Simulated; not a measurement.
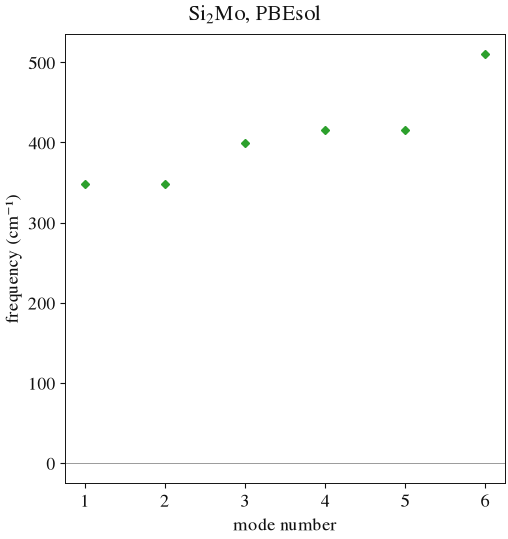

Plotted: zone-centre optical phonon frequencies (the three acoustic modes are left out) for Si₂Mo, space group I4/mmm (No. 139).

The given structure:
```yaml
crystal:
  lattice:
    - [-1.52632, 1.52632, 3.77810]
    - [1.52632, -1.52632, 3.77810]
    - [1.52632, 1.52632, -3.77810]
  atoms:
    - { symbol: Si, position: [0.33340, 0.33340, 0.00000] }
    - { symbol: Si, position: [0.66660, 0.66660, 0.00000] }
    - { symbol: Mo, position: [0.00000, 0.00000, 0.00000] }
```

Calculation: harmonic phonon frequencies at the zone centre with atoms at rest in the given cell, without the long-range term of polar modes, the three translations left out, imaginary frequencies are negative; plane waves with PAW datasets, Γ-centred k mesh. Level: PBEsol, no spin polarisation.

wave cutoff 420 eV; k mesh 20×20×20; occupations Fermi–Dirac; smearing width 0.15 eV; pressure 35 GPa; phonon method linear response.

What do the frequencies say about stability?

No frequency is imaginary, so the structure is stable to these displacements (zone-boundary modes weren't tested here).

What is the highest frequency?

The highest mode lies at 509.9 cm⁻¹.

Limits of the calculation: metal sensitive to the k mesh.

The PBEsol phonon run behind this took 4.4 min of wall time on one thread of Arm Neoverse V2, with a peak memory of 1.9 GiB. The command was `dft run input.yaml --threads 1 --pin off --max-ram 3072MiB --backend cpu --events-out ev --progress --plain --runs-dir out`. The host was shared with other jobs. The program was a development build.
